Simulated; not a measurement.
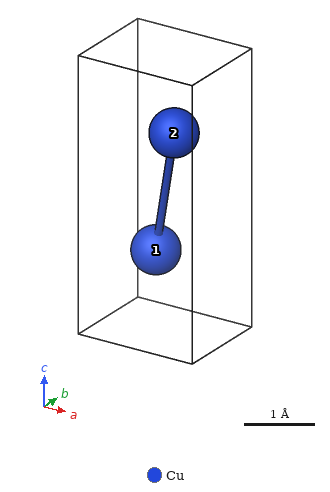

**Figure 1.** The structure as given in the input (ball-and-stick view of the cell of the calculation, seen slightly off an axis; atoms are numbered from 1 in the order of the input). Near neighbours in the crystal (not all of them lie inside the picture): Cu has 12 Cu at 2.52 to 2.53 Å.

## Geometry relaxation of Cu

System: Cu (P6₃/mmc, 2 atoms in the cell).
Method: DFT r2SCAN, scalar-relativistic, plane waves, PAW, no spin polarisation.

The structure derives from a Materials Project entry. Figures and captions count atoms from 1; the log counts them from 0 in places.

Log:
```
Engine: dft, x86_64-unknown-linux-gnu
Pseudopotentials: kind: paw
Pseudopotential: Cu, paw, valence charge 19, recommended cutoff 500 eV (meta_gga), Cu.paw
Functional definition: r2SCAN
  parameter k0 = 0.174
  parameter k1 = 0.065
  parameter a1 = 4.9479
  exchange = r2scan_x(k0 = k0, k1 = k1, a1 = a1)
  correlation = r2scan_c
Crystal: 2 atoms, lattice volume = 22.871 Å³
Basis set: ecut = 500 eV, 579 PW (Γ), exchange–correlation on 80×80×120 points (64 copies of the dense FFT grid, shifted against one another)
Bands: 23, of which v1, the nominal top of the filled ones, is band 19 counted from 1 (18 counted from 0)
Symmetry: 24 space group operations
Space group: P63/mmc (ITA 194), of the structure as read, at distance tolerance 2.8e-5 Å
k-points: 222 of 3240
Non-local potential: Cu, projectors of the file, l = 0: 3, l = 1: 2, l = 2: 3, l = 3: 1
PAW form: soft (Blöchl's): semilocal exchange-correlation on the pseudo side does not see the compensation charge
PAW frozen core: Cu, regenerated for the run's functional (the file was generated under x = pbe(κ = 0.804, μ = 0.2195149727645171), c = pbe(β = 0.06672455060314922))
PAW one-centre angular grid: Cu, 590 points (default); XC on 160 Gauss nodes
Initial density: superposition of atomic densities (neutral atoms: chi_scale 0, normalization atom), corrected by the library's trained network
Initial wavefunctions: pseudopotential atomic-orbital guess
Functional: x = r2scan, c = r2scan; τ floored in thin density (d = 2e-4 eV/Å³)
SCF iter   1: F=—  HF=-13262.489442 eV  |F-HF|=—  |Δ(HF+E_count)|=         —  Δρ=4.01e-2  dr2=2.00e-1  dr2_τ=1.43e-3  ethr=1.77e-3  ⟨swp⟩=4.9  Hψ=18883  notcnv=0
preconditioner: auto → none  [metal: Δε(μ)=0.007 eV  Ē_g=11.781 eV  σ=0.100 eV  W_gap=0.04  n_scr=8 (ndim 8)  ℏωp=36.4 eV  f_vac=0.000  D(μ)=0.87/eV (n_scr^D=2)  sad-step TF]
SCF iter   2: F=—  HF=-13262.467910 eV  |F-HF|=—  |Δ(HF+E_count)|=   2.15e-2  Δρ=1.08e-2  dr2=9.27e-3  dr2_τ=2.37e-3  ethr=5.28e-4  ⟨swp⟩=2.0  Hψ=9993  notcnv=0  defer=45
SCF iter   3: F=—  HF=-13262.455375 eV  |F-HF|=—  |Δ(HF+E_count)|=   1.25e-2  Δρ=6.49e-3  dr2=6.38e-3  dr2_τ=4.94e-5  ethr=2.44e-5  ⟨swp⟩=2.0  Hψ=10118  notcnv=0  defer=45
SCF iter   4: F=—  HF=-13262.453591 eV  |F-HF|=—  |Δ(HF+E_count)|=   1.78e-3  Δρ=8.58e-4  dr2=4.94e-5  dr2_τ=4.21e-6  ethr=1.68e-5  ⟨swp⟩=2.0  Hψ=6850  notcnv=0  defer=45
SCF iter   5: F=—  HF=-13262.453700 eV  |F-HF|=—  |Δ(HF+E_count)|=   1.09e-4  Δρ=1.55e-4  dr2=1.14e-6  dr2_τ=9.59e-8  ethr=1.30e-7  ⟨swp⟩=2.0  Hψ=9472  notcnv=0  defer=45
SCF iter   6: F=—  HF=-13262.453710 eV  |F-HF|=—  |Δ(HF+E_count)|=   9.25e-6  Δρ=3.59e-5  dr2=7.62e-8  dr2_τ=5.62e-9  ethr=2.63e-10  ⟨swp⟩=7.3  Hψ=25769  notcnv=0
SCF iter   7: F=-13262.453710 eV  HF=-13262.453710 eV  |F-HF|=9.42e-10  |Δ(HF+E_count)|=   2.01e-7  Δρ=4.26e-6  dr2=2.81e-9  dr2_τ=2.35e-11  ethr=2.00e-10  ⟨swp⟩=5.1  Hψ=21297  notcnv=0
SCF 1 converged in 7 iterations: F = -13262.453710 eV  dr2 = 2.81e-9
  greatest PAW one-centre occupation: 1.000 electrons in one spin orbital (limit 2), on the Cu atom at site 1 (counted from 0), in its partial waves of l = 0
relax step   1: F+E_penalty+E_count = -13262.45370994 eV  Δ(F+E_penalty+E_count) = +0.000e0 eV  max|allowed force component| = 9.252e-18 eV/Å  Δτ_max = 0.0000 Å  P = +0.271 GPa  Ω = 22.871 Å³  (7 SCF iters, dr2 threshold 1.00e-7 eV, accepted)
Crystal: 2 atoms, lattice volume = 22.890 Å³
Basis set: ecut = 500 eV, 573 PW (Γ), exchange–correlation on 80×80×120 points (64 copies of the dense FFT grid, shifted against one another)
Initial density: handed on by an earlier stage of this run
Initial wavefunctions: those handed on with the density
iter 1 solved again at ethr=6.22e-8 eV; its pass at ethr=3.10e-3 eV (dr2=2.36e-5 eV) is discarded
SCF iter   1: F=—  HF=-13262.453793 eV  |F-HF|=—  |Δ(HF+E_count)|=         —  Δρ=4.09e-4  dr2=2.33e-5  dr2_τ=7.67e-5  ethr=6.22e-8  ⟨swp⟩=2.0  Hψ=23690  notcnv=0
preconditioner: auto → none  [metal: Δε(μ)=0.001 eV  Ē_g=11.588 eV  σ=0.100 eV  W_gap=0.01  n_scr=8 (ndim 8)  ℏωp=36.4 eV  f_vac=0.000  D(μ)=0.85/eV (n_scr^D=2)]
SCF iter   2: F=—  HF=-13262.453897 eV  |F-HF|=—  |Δ(HF+E_count)|=   1.04e-4  Δρ=5.43e-4  dr2=3.52e-5  dr2_τ=2.69e-7  ethr=6.13e-8  ⟨swp⟩=2.0  Hψ=9346  notcnv=0
SCF iter   3: F=—  HF=-13262.453888 eV  |F-HF|=—  |Δ(HF+E_count)|=   9.49e-6  Δρ=5.82e-5  dr2=2.78e-7  dr2_τ=1.59e-8  ethr=6.13e-8  ⟨swp⟩=2.0  Hψ=7398  notcnv=0
SCF iter   4: F=-13262.453888 eV  HF=-13262.453888 eV  |F-HF|=6.39e-8  |Δ(HF+E_count)|=   7.46e-8  Δρ=2.43e-5  dr2=5.00e-8  dr2_τ=1.72e-9  ethr=5.26e-10  ⟨swp⟩=5.0  Hψ=22274  notcnv=0
SCF 2 converged in 4 iterations: F = -13262.453888 eV  dr2 = 5.00e-8
relax step   2: F+E_penalty+E_count = -13262.45388786 eV  Δ(F+E_penalty+E_count) = -1.779e-4 eV  max|allowed force component| = 9.252e-18 eV/Å  Δτ_max = 0.0000 Å  P = +0.137 GPa  Ω = 22.890 Å³  energy of the carried Pulay correction = -9.561e-6 eV  (4 SCF iters, dr2 threshold 2.00e-7 eV, accepted)
Crystal: 2 atoms, lattice volume = 22.902 Å³
iter 1 solved again at ethr=4.90e-8 eV; its pass at ethr=3.10e-3 eV (dr2=1.86e-5 eV) is discarded
SCF iter   1: F=—  HF=-13262.453717 eV  |F-HF|=—  |Δ(HF+E_count)|=         —  Δρ=3.73e-4  dr2=1.83e-5  dr2_τ=2.36e-4  ethr=4.90e-8  ⟨swp⟩=2.9  Hψ=26227  notcnv=0
preconditioner: auto → none  [metal: Δε(μ)=0.027 eV  Ē_g=11.600 eV  σ=0.100 eV  W_gap=0.15  n_scr=8 (ndim 8)  ℏωp=36.4 eV  f_vac=0.000  D(μ)=0.87/eV (n_scr^D=2)]
SCF iter   2: F=—  HF=-13262.454014 eV  |F-HF|=—  |Δ(HF+E_count)|=   2.97e-4  Δρ=3.75e-4  dr2=1.67e-5  dr2_τ=2.05e-7  ethr=4.82e-8  ⟨swp⟩=2.0  Hψ=9347  notcnv=0
SCF iter   3: F=—  HF=-13262.454010 eV  |F-HF|=—  |Δ(HF+E_count)|=   3.83e-6  Δρ=8.92e-5  dr2=9.41e-7  dr2_τ=4.50e-8  ethr=4.39e-8  ⟨swp⟩=2.0  Hψ=7372  notcnv=0
SCF iter   4: F=—  HF=-13262.454011 eV  |F-HF|=—  |Δ(HF+E_count)|=   2.32e-7  Δρ=5.53e-5  dr2=3.08e-7  dr2_τ=8.22e-9  ethr=2.48e-9  ⟨swp⟩=2.4  Hψ=7276  notcnv=0
SCF iter   5: F=-13262.454011 eV  HF=-13262.454011 eV  |F-HF|=3.14e-9  |Δ(HF+E_count)|=   2.59e-7  Δρ=2.13e-5  dr2=4.29e-8  dr2_τ=1.14e-9  ethr=5.26e-10  ⟨swp⟩=5.0  Hψ=22283  notcnv=0
SCF 3 converged in 5 iterations: F = -13262.454011 eV  dr2 = 4.29e-8
relax step   3: F+E_penalty+E_count = -13262.45401099 eV  Δ(F+E_penalty+E_count) = -1.231e-4 eV  max|allowed force component| = 1.388e-17 eV/Å  Δτ_max = 0.0000 Å  P = +0.041 GPa  Ω = 22.902 Å³  energy of the carried Pulay correction = -1.629e-5 eV  (5 SCF iters, dr2 threshold 2.00e-7 eV, accepted)
Basis set: ecut = 500 eV, 573 PW (Γ), exchange–correlation on 80×80×128 points (64 copies of the dense FFT grid, shifted against one another)
Initial wavefunctions: pseudopotential atomic-orbital guess (no wavefunctions were taken with the density)
iter 1 solved again at ethr=8.58e-10 eV; its pass at ethr=3.10e-3 eV (dr2=3.26e-7 eV) is discarded
SCF iter   1: F=—  HF=-13262.454017 eV  |F-HF|=—  |Δ(HF+E_count)|=         —  Δρ=1.07e-4  dr2=8.69e-8  dr2_τ=1.43e-8  ethr=8.58e-10  ⟨swp⟩=3.8  Hψ=35354  notcnv=0
preconditioner: auto → none  [metal: Δε(μ)=0.028 eV  Ē_g=11.599 eV  σ=0.100 eV  W_gap=0.16  n_scr=8 (ndim 8)  ℏωp=36.4 eV  f_vac=0.000  D(μ)=0.88/eV (n_scr^D=2)]
SCF iter   2: F=—  HF=-13262.454026 eV  |F-HF|=—  |Δ(HF+E_count)|=   9.06e-6  Δρ=5.51e-5  dr2=4.65e-8  dr2_τ=1.38e-7  ethr=2.29e-10  ⟨swp⟩=2.0  Hψ=7563  notcnv=0
SCF iter   3: F=—  HF=-13262.454028 eV  |F-HF|=—  |Δ(HF+E_count)|=   2.55e-6  Δρ=3.28e-5  dr2=4.01e-8  dr2_τ=3.79e-8  ethr=1.22e-10  ⟨swp⟩=2.2  Hψ=8089  notcnv=0
SCF iter   4: F=—  HF=-13262.454029 eV  |F-HF|=—  |Δ(HF+E_count)|=   9.49e-7  Δρ=2.71e-6  dr2=1.98e-10  dr2_τ=2.71e-10  ethr=1.06e-10  ⟨swp⟩=2.0  Hψ=7561  notcnv=0
SCF iter   5: F=—  HF=-13262.454029 eV  |F-HF|=—  |Δ(HF+E_count)|=   7.40e-9  Δρ=4.74e-7  dr2=2.72e-11  dr2_τ=1.19e-12  ethr=1.00e-12  ⟨swp⟩=2.0  Hψ=7526  notcnv=0
SCF iter   6: F=-13262.454029 eV  HF=-13262.454029 eV  |F-HF|=1.64e-11  |Δ(HF+E_count)|=  1.82e-12  Δρ=1.45e-7  dr2=1.50e-12  dr2_τ=5.34e-13  ethr=1.00e-12  ⟨swp⟩=5.0  Hψ=22258  notcnv=0
SCF 4 converged in 6 iterations: F = -13262.454029 eV  dr2 = 1.50e-12
relax step   4: F+E_penalty+E_count = -13262.45402930 eV  Δ(F+E_penalty+E_count) = -1.831e-5 eV  max|allowed force component| = 1.388e-17 eV/Å  Δτ_max = 0.0000 Å  P = +0.042 GPa  Ω = 22.902 Å³  stress off target by 4.29e-2 GPa  SCF on the basis re-selected at this cell (its energy is not comparable with the rows above)  (6 SCF iters)
```

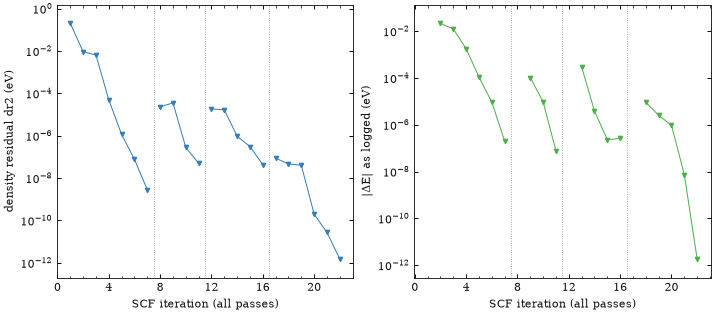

**Figure 2.** Convergence of the self-consistent field: density residual dr2 and size of the energy change against the SCF iteration. The dotted lines part the SCF passes of the relaxation: geometry steps, rejected trials and re-solves on a re-selected basis. The passes take 7, 4, 5 and 6 iterations.

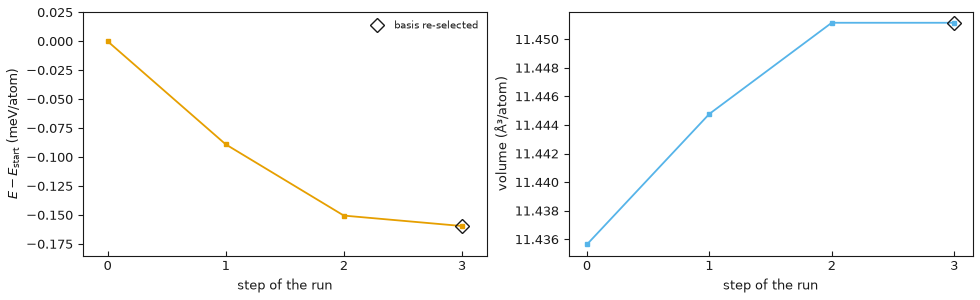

**Figure 3.** Progress of the relaxation, step by step (the first geometry is step 0 here and step 1 in the log). The energy falls by 0.2 meV per atom in 2 geometry steps. All forces vanish by symmetry, so only the cell relaxes. Pressure: 0.27 GPa at the start and 0.04 GPa at the end. No atom moves by more than 0.005 Å relative to the cell. The volume changes by +0.1 %, with a = b 2.534 → 2.531 Å (−0.1 %), c 4.113 → 4.130 Å (+0.4 %). Among the contacts that change: Cu1–Cu2 2.524 → 2.530 Å. The space group stays P6_3/mmc (No. 194). A last SCF at the same geometry on a re-selected plane-wave basis shifts the energy by next to nothing (0.0 meV per atom). (Atoms are counted from 1 in the order of the input.)

```
basis re-selected at this cell: Δ(F+E_penalty+E_count) = -1.831e-5 eV, ΔP = +0.001 GPa vs the last step (what re-selecting the basis moved, of the pressure what is left beyond the Pulay correction that the steps carried, after the strain that the cell walked since its last selection, with what the two solves' SCF thresholds leave and, on support functions, any second-order correction that the steps lacked; it is no measure of the basis error at this ecutwfc). The dense FFT grid was sized anew with the basis: this SCF ran on 20×20×32 points, the steps before it on 20×20×30, so part of this shift can come from that change (see relax.cell in the input reference). This SCF's stress stands 4.29e-2 GPa from its target on what of the cell is left free (relax.cell.stress_tol is 5.00e-2 GPa) and its largest allowed force component is 1.39e-17 eV/Å (relax.f_tol is 5.00e-3 eV/Å): within both
SCF converged after 6 iterations
Free energy (F): -13262.454029 eV
Harris-Foulkes:  -13262.454029 eV  (|F-HF|=1.64e-11)
Internal energy: -13262.449627 eV  (E = F + TS)
E sigma→0 (E₀):  -13262.451828 eV
Entropy (-TS):   -0.004402 eV (-2.201 meV/atom)
Fermi energy:    17.171925 eV
--- Per-component energies (eV) ---
  E_band       = -750.057290
  E_kinetic    = 600.053558
  E_local      = -8008.577499  (includes V_loc(G=0)·N_el)
  E_nonlocal   = 790.865667
  E_hartree    = 3540.867032
  E_xc         = -167.842631
  E_vxc        = -249.712011  (∫ρ·V_xc dr)
  E_paw        = -3356.334556  (= ΣΔE_a)
  E_vpaw       = -982.400218  (= ΣTr[D̂ρ^β])
  E_aug_tail   = 0.000301  (compensation charges beyond the density's cutoff)
  E_vtau       = 17.978726  (kinetic-family band-sum trace: ∫τ·v_τ [+ j·A + Jᵃ·Aᵃ] dr)
  E_ewald      = -6660.879283
  E_core_change = -0.602216  (= ΣΔE_core)
  E_smearing   = -0.004402  (= −TS)
  E_closure    = -0.000000  (closes the sum)
  Σ components = -13262.454029   (vs F -13262.454029, Δ=0.00e0)
--- Forces (eV/Å), atoms counted from 1 ---
  atom   1  Cu     0.00000000    -0.00000000    -0.00000000
  atom   2  Cu     0.00000000     0.00000000     0.00000000
  max |Σ_I F_I| component: 4.63e-18 eV/Å
--- Stress (GPa, compression-positive) ---
        0.042894      -0.000000       0.000000
       -0.000000       0.042894      -0.000000
        0.000000      -0.000000       0.040605
  P = ⅓ Tr σ = 0.0421 GPa (0.421 kbar)
--- Band table (eV; the first three rows and the last of 222) ---
  k-point 0: bands = ["-99.2778", "-99.2616", "-55.1568", "-55.0498", "-55.0498", "-55.0324", "-55.0312", "-55.0312", "7.2559", "11.8063", "14.0215", "14.0789", "14.0789", "14.3036", "14.3036", "14.5979", "14.5979", "15.3985", "15.3985", "16.0588", "21.3644", "39.6195", "40.2850"]
  k-point 1: bands = ["-99.2774", "-99.2620", "-55.1537", "-55.0493", "-55.0493", "-55.0354", "-55.0317", "-55.0317", "7.3532", "11.7495", "14.0019", "14.0593", "14.0593", "14.2842", "14.2842", "14.6431", "14.6431", "15.3936", "15.3936", "15.6240", "22.0416", "39.6275", "40.3821"]
  k-point 2: bands = ["-99.2763", "-99.2632", "-55.1450", "-55.0480", "-55.0480", "-55.0443", "-55.0330", "-55.0330", "7.6423", "11.5343", "13.9470", "14.0223", "14.0223", "14.2318", "14.2318", "14.7544", "14.7544", "14.7949", "15.3750", "15.3750", "23.6399", "38.4951", "39.7109"]
  k-point 221: bands = ["-99.2577", "-99.2577", "-55.1316", "-55.1316", "-55.1064", "-55.1064", "-55.0570", "-55.0570", "13.0554", "13.0554", "13.1488", "13.1488", "13.7084", "13.7084", "14.6008", "14.6008", "15.4388", "15.4388", "21.4939", "21.4939", "23.0469", "23.0469", "24.7364"]
--- Relaxed structure (3 steps of the walk, 3 accepted, 1 SCFs on fresh bases) ---
  F+E_penalty+E_count = -13262.45402930 eV   max|allowed force component| = 1.388e-17 eV/Å   (the final SCF, on the basis selected at the relaxed cell)
  cell:  # Å, volume = 22.9023 Å³
    - [2.5305027202757926, 0.0, -1.146240121381929e-34]
    - [-1.2652513601378963, 2.1914796401044634, 1.1307828191782878e-19]
    - [-2.0927548584482693e-34, 2.119038270048914e-19, 4.1298555601022935]
  atoms:
    - { symbol: Cu, position: [0.3333333333333333, 0.6666666666666666, 0.25] }
    - { symbol: Cu, position: [0.6666666666666666, 0.3333333333333333, 0.75] }
```

Trajectory as extended XYZ (Å, eV, eV/Å), 4 frames, from step=1 to step=4:
```
2
Lattice="2.5341 0.0000 0.0000 -1.2670 2.1946 0.0000 0.0000 0.0000 4.1126" Properties=species:S:1:pos:R:3:forces:R:3 step=1 energy=-13262.45371 pressure_GPa=0.27
Cu    0.0000    1.4631    1.0281    0.0000   0.0000   0.0000
Cu    1.2670    0.7315    3.0844    0.0000   0.0000   0.0000
2
Lattice="2.5331 0.0000 0.0000 -1.2666 2.1938 0.0000 0.0000 0.0000 4.1189" Properties=species:S:1:pos:R:3:forces:R:3 step=2 energy=-13262.45389 pressure_GPa=0.14
Cu    0.0000    1.4625    1.0297    0.0000   0.0000   0.0000
Cu    1.2666    0.7313    3.0892    0.0000   0.0000   0.0000
2
Lattice="2.5305 0.0000 0.0000 -1.2653 2.1915 0.0000 0.0000 0.0000 4.1299" Properties=species:S:1:pos:R:3:forces:R:3 step=3 energy=-13262.45401 pressure_GPa=0.04
Cu    0.0000    1.4610    1.0325    0.0000   0.0000   0.0000
Cu    1.2653    0.7305    3.0974    0.0000   0.0000   0.0000
2
Lattice="2.5305 0.0000 0.0000 -1.2653 2.1915 0.0000 0.0000 0.0000 4.1299" Properties=species:S:1:pos:R:3:forces:R:3 step=4 energy=-13262.45403 pressure_GPa=0.04
Cu    0.0000    1.4610    1.0325    0.0000   0.0000   0.0000
Cu    1.2653    0.7305    3.0974    0.0000   0.0000   0.0000
```

The run was set up as follows.

Input:
```yaml
crystal:
  lattice:
    - [2.5340966698, 0.0, 0.0]
    - [-1.2670483349, 2.1945920917, 0.0]
    - [0.0, 0.0, 4.112571]
  atoms:
    - { symbol: Cu, position: [0.33333333, 0.66666667, 0.25] }
    - { symbol: Cu, position: [0.66666667, 0.33333333, 0.75] }
basis:
  ecutwfc: 500
kpoints:
  mp_grid: { grid: [18, 18, 10] }
hamiltonian:
  xc: r2scan
scf:
  occupations: { method: gaussian, width: 0.1 }
output:
  forces: true
  stress: true
  eigenvalues: true
relax:
  adjacent_minimum: "off"
  f_tol: 0.005
  max_steps: 80
  cell: { stress_tol: 0.05 }
```

Launched with:
```bash
dft run input.yaml --threads 1 --pin off --max-ram 2560MiB --backend cpu --events-out ev --progress --plain --runs-dir out
```

Results in brief:

```csv
quantity,value
outcome,converged
space group (tolerance 0.01 Å),P6₃/mmc (194)
electrons treated,38
free energy,−13262.4540 eV
Fermi energy,17.172 eV
gap on the k-point mesh,none (metallic)
pressure,0.04 GPa
final volume,22.90 Å³
largest force (length of the vector) at the end,under 0.001 eV/Å
final cell,"a = 2.531 Å, b = 2.531 Å, c = 4.130 Å, α = 90.00°, β = 90.00°, γ = 120.00°"
hardware,"1 thread of AMD EPYC (Zen 3), 32 GiB of memory available, shared host"
wall time,46 s
peak memory,0.51 GiB
```
